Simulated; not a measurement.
## Single-point calculation of Hf$_{5}$S$_{12}$ (part 2 of 2)

The same run, continued: Hf$_{5}$S$_{12}$ (slab, 17 atoms in the cell); DFT PBEsol, scalar-relativistic, plane waves, PAW, no spin polarisation; cutoff 420 eV, 7×3×1 k-mesh, Gaussian smearing of 0.05 eV. The structure derives from a Materials Project entry. It belongs to a series of runs on one base structure; here: (0 1 2) slab cut from the bulk.

Geometry of the input (Å; fractional positions):
```
3.5923  0.0000  0.0000
0.0000  8.6065  0.0000
0.0000  0.0000  27.2333
S  0.5000  0.2035  0.2754
S  0.0000  0.5352  0.3300
Hf 0.5000  0.7387  0.3421
S  0.0000  0.9422  0.3543
S  0.5000  0.2739  0.4089
Hf 0.0000  0.4774  0.4211
S  0.5000  0.6808  0.4332
S  0.0000  0.0126  0.4878
Hf 0.5000  0.2160  0.5000
S  0.0000  0.4195  0.5122
S  0.5000  0.7512  0.5668
Hf 0.0000  0.9547  0.5789
S  0.5000  0.1582  0.5911
S  0.0000  0.4899  0.6457
Hf 0.5000  0.6934  0.6579
S  0.0000  0.8969  0.6700
S  0.5000  0.2286  0.7246
```

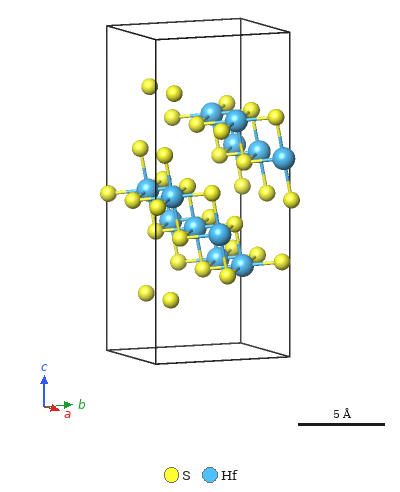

**Figure 1.** The structure as given in the input (ball-and-stick view of the 2 × 1 repeat of the cell, with the vacuum cut short, seen slightly off an axis).

### Output, continued
```
--- Forces (eV/Å), atoms counted from 1 ---
  atom   1  S      0.00000000    -0.15605852     0.32784410
  atom   2  S     -0.00000000     0.03294702    -0.44738735
  atom   3  Hf     0.00000000     1.25565440     1.73110614
  atom   4  S      0.00000000    -1.15876053    -0.86470921
  atom   5  S     -0.00000000     0.07091638    -0.05990837
  atom   6  Hf     0.00000000    -0.36444109     0.08316350
  atom   7  S     -0.00000000     0.20487940    -0.61553308
  atom   8  S      0.00000000    -0.09388117     0.02753136
  atom   9  Hf    -0.00000000     0.00001998    -0.00003014
  atom  10  S     -0.00000000     0.09386064    -0.02750218
  atom  11  S      0.00000000    -0.20489203     0.61555780
  atom  12  Hf    -0.00000000     0.36447193    -0.08320818
  atom  13  S      0.00000000    -0.07093448     0.05993841
  atom  14  S     -0.00000000     1.15881021     0.86470485
  atom  15  Hf    -0.00000000    -1.25566552    -1.73114662
  atom  16  S      0.00000000    -0.03297645     0.44739845
  atom  17  S     -0.00000000     0.15603589    -0.32782581
  max |Σ_I F_I| component: 1.39e-5 eV/Å
--- Stress (GPa, compression-positive) ---
       -2.246905       0.000000      -0.000000
        0.000000      -1.409982       0.101703
       -0.000000       0.101703      -1.090406
  P = ⅓ Tr σ = -1.5824 GPa (-15.824 kbar)
--- Band table (eV; the first three rows and the last of 8) ---
  k-point 0: bands = ["-61.8029", "-61.8028", "-61.6589", "-61.6586", "-61.6270", "-30.6200", "-30.6194", "-30.4414", "-30.4189", "-30.3805", "-30.3520", "-30.3450", "-30.3391", "-30.3124", "-30.3047", "-30.3039", "-30.2759", "-30.2665", "-30.2592", "-30.2379", "-12.8231", "-12.4788", "-12.0959", "-11.9313", "-11.9269", "-11.8482", "-11.8268", "-11.8111", "-11.7890", "-11.7889", "-11.7870", "-11.7752", "-11.7737", "-11.7729", "-11.7523", "-11.7522", "-11.7412", "-11.7317", "-11.6890", "-11.6889", "-11.6699", "-11.6216", "-11.6211", "-11.6053", "-11.6049", "-11.6034", "-11.6022", "-11.6015", "-11.6012", "-11.5940", "-11.5937", "-11.5895", "-11.5879", "-11.5825", "-11.5721", "-11.5707", "-11.5684", "-11.5630", "-11.5422", "-11.4841", "-11.2418", "-11.1729", "-11.0788", "-10.6507", "-10.6170", "-10.0706", "-10.0695", "-4.4960", "-4.3547", "-3.8943", "-3.6916", "-3.5098", "-3.2269", "-3.1928", "-2.9445", "-2.7399", "-2.4969", "-2.3702", "-2.2796", "-2.2369", "-2.1225", "-2.0955", "-2.0938", "-2.0162", "-1.6950", "-1.3381", "-1.2082", "-0.9942", "-0.7827", "-0.7635", "-0.7109", "-0.6018", "-0.5134", "-0.3579", "-0.1778", "0.0651", "0.1862", "0.2354", "0.2928", "0.6274", "0.7035", "1.3156", "1.3163", "1.4193", "1.5991", "1.8359", "2.1245", "2.1381", "2.3411", "2.7674", "2.7937", "3.0256", "3.3923", "3.4212", "3.8872", "3.9202", "4.0452", "4.1786", "4.2236", "4.4085", "5.3922", "5.4926"]
  k-point 1: bands = ["-61.8029", "-61.8028", "-61.6589", "-61.6586", "-61.6270", "-30.6200", "-30.6194", "-30.4414", "-30.4189", "-30.3805", "-30.3521", "-30.3449", "-30.3392", "-30.3124", "-30.3047", "-30.3039", "-30.2759", "-30.2665", "-30.2592", "-30.2379", "-12.7428", "-12.5091", "-12.1554", "-11.9620", "-11.9253", "-11.8529", "-11.8189", "-11.8064", "-11.7944", "-11.7890", "-11.7889", "-11.7738", "-11.7736", "-11.7640", "-11.7523", "-11.7522", "-11.7398", "-11.7321", "-11.6890", "-11.6889", "-11.6766", "-11.6270", "-11.6216", "-11.6209", "-11.6051", "-11.6048", "-11.6034", "-11.6022", "-11.6015", "-11.6012", "-11.5940", "-11.5937", "-11.5895", "-11.5825", "-11.5719", "-11.5707", "-11.5684", "-11.5630", "-11.5527", "-11.5025", "-11.2258", "-11.1407", "-11.0695", "-10.6364", "-10.6221", "-10.0423", "-10.0407", "-4.6136", "-4.1358", "-3.9878", "-3.5905", "-3.4995", "-3.2811", "-3.1081", "-3.0219", "-2.8137", "-2.5945", "-2.4705", "-2.3731", "-2.3276", "-2.3088", "-2.1105", "-2.0978", "-2.0283", "-1.5044", "-1.2161", "-1.0162", "-0.8926", "-0.8668", "-0.8002", "-0.7286", "-0.4754", "-0.3721", "-0.3363", "-0.0286", "0.0329", "0.1799", "0.3289", "0.3662", "0.5415", "0.5527", "1.2973", "1.2985", "1.3128", "1.5554", "1.8651", "2.1060", "2.1555", "2.3320", "2.7725", "2.7962", "2.9387", "3.3738", "3.5274", "3.7812", "3.8579", "3.8911", "4.2058", "4.3041", "4.4026", "5.4341", "5.7063"]
  k-point 2: bands = ["-61.8022", "-61.8021", "-61.6581", "-61.6579", "-61.6264", "-30.6168", "-30.6165", "-30.4329", "-30.4145", "-30.3807", "-30.3526", "-30.3469", "-30.3400", "-30.3285", "-30.3256", "-30.3094", "-30.3006", "-30.3005", "-30.2636", "-30.2557", "-12.6526", "-12.3396", "-12.0206", "-11.9144", "-11.9118", "-11.8349", "-11.8150", "-11.8122", "-11.8025", "-11.7805", "-11.7730", "-11.7727", "-11.7680", "-11.7632", "-11.7533", "-11.7531", "-11.7339", "-11.7249", "-11.7010", "-11.6969", "-11.6462", "-11.6319", "-11.6202", "-11.6198", "-11.6049", "-11.6048", "-11.6041", "-11.6029", "-11.5982", "-11.5982", "-11.5891", "-11.5867", "-11.5800", "-11.5739", "-11.5714", "-11.5699", "-11.5676", "-11.4960", "-11.4337", "-11.4099", "-11.2684", "-11.1977", "-11.1119", "-10.6441", "-10.6168", "-10.0101", "-10.0095", "-4.2944", "-4.1390", "-3.7778", "-3.5053", "-3.4669", "-3.3299", "-3.2696", "-3.1043", "-2.7741", "-2.7128", "-2.4708", "-2.3893", "-2.3373", "-2.3109", "-2.1252", "-1.9356", "-1.8390", "-1.8253", "-1.6529", "-1.3793", "-1.3224", "-1.1285", "-0.9311", "-0.9211", "-0.8748", "-0.7707", "-0.6328", "-0.4148", "-0.3154", "-0.1018", "0.2593", "0.3513", "0.5388", "0.5417", "0.8482", "0.8514", "2.1442", "2.2094", "2.2411", "2.3879", "2.4724", "2.6959", "2.7013", "2.9298", "3.0828", "3.3555", "3.3786", "3.4638", "3.6886", "4.0366", "4.1526", "4.3884", "4.4089", "5.3003", "5.3940"]
  k-point 7: bands = ["-61.7993", "-61.7992", "-61.6550", "-61.6550", "-61.6236", "-30.6066", "-30.6064", "-30.4604", "-30.4550", "-30.4373", "-30.4238", "-30.4140", "-30.3686", "-30.3617", "-30.3436", "-30.3268", "-30.3203", "-30.3070", "-30.2982", "-30.2817", "-11.9248", "-11.9089", "-11.8848", "-11.8734", "-11.8114", "-11.8037", "-11.8033", "-11.7695", "-11.7684", "-11.7616", "-11.7590", "-11.7579", "-11.7540", "-11.7465", "-11.7399", "-11.7318", "-11.6894", "-11.6887", "-11.6662", "-11.6394", "-11.6297", "-11.6152", "-11.6151", "-11.6128", "-11.6125", "-11.6060", "-11.6054", "-11.6040", "-11.6032", "-11.5972", "-11.5843", "-11.5833", "-11.5808", "-11.5744", "-11.5704", "-11.5315", "-11.5171", "-11.4317", "-11.3998", "-11.2445", "-11.1837", "-11.0339", "-11.0167", "-10.4131", "-10.4084", "-9.7581", "-9.7573", "-4.5622", "-4.5215", "-4.1720", "-4.1354", "-3.7789", "-3.4330", "-3.2807", "-3.1330", "-2.9095", "-2.7076", "-2.5725", "-2.5056", "-2.3827", "-2.3302", "-2.2702", "-2.1353", "-2.0989", "-2.0004", "-1.8412", "-1.7639", "-1.7224", "-1.4927", "-1.4826", "-1.4108", "-1.2410", "-1.1764", "-1.0690", "-0.8649", "-0.7821", "-0.6805", "-0.1471", "-0.1243", "0.4520", "0.4610", "0.5202", "0.5654", "1.4944", "1.6115", "2.0127", "2.2097", "2.6352", "3.0626", "3.3452", "3.5092", "3.7659", "4.0311", "4.1425", "4.1720", "4.2324", "4.3397", "4.4111", "4.4902", "4.5918", "5.6647", "5.8713"]
```

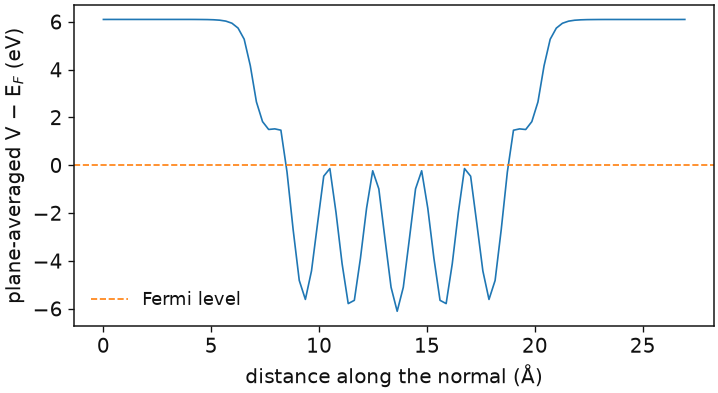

**Figure 2.** Plane average of the electrostatic potential energy of an electron across the cell, from the Fermi level. The vacuum level lies 6.10 eV above the Fermi level.

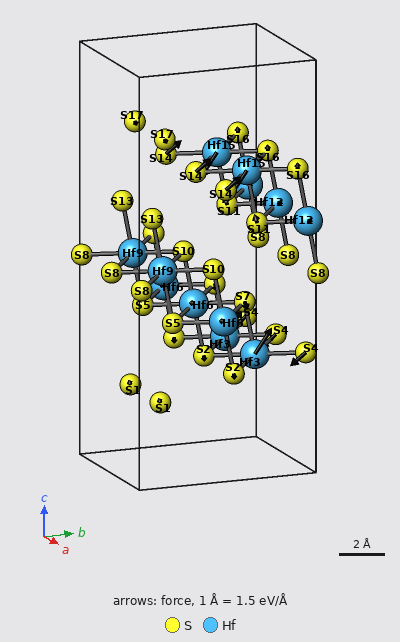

**Figure 3.** Forces on the atoms as black arrows (ball-and-stick view of the 2 × 1 repeat of the cell, with the vacuum cut short, seen slightly off an axis; atoms are numbered from 1 in the order of the input); the smallest are left out. The largest act on Hf3, Hf15 (2.14 eV/Å); S4, S14 (1.45 eV/Å); S7, S11 (0.65 eV/Å). The geometry is not a stationary point of this energy.

Time and hardware: the PBEsol single point behind this (17 atoms in its input) took 2.8 min on 2 threads of Intel Xeon at 2.5 GHz (Skylake/Cascade Lake), with a peak memory of 1.6 GiB. Launch command: `dft run input.yaml --threads 2 --pin off --max-ram 5120MiB --backend cpu --events-out ev --progress --plain --runs-dir out`. The host was shared with other jobs. The program was a development build.
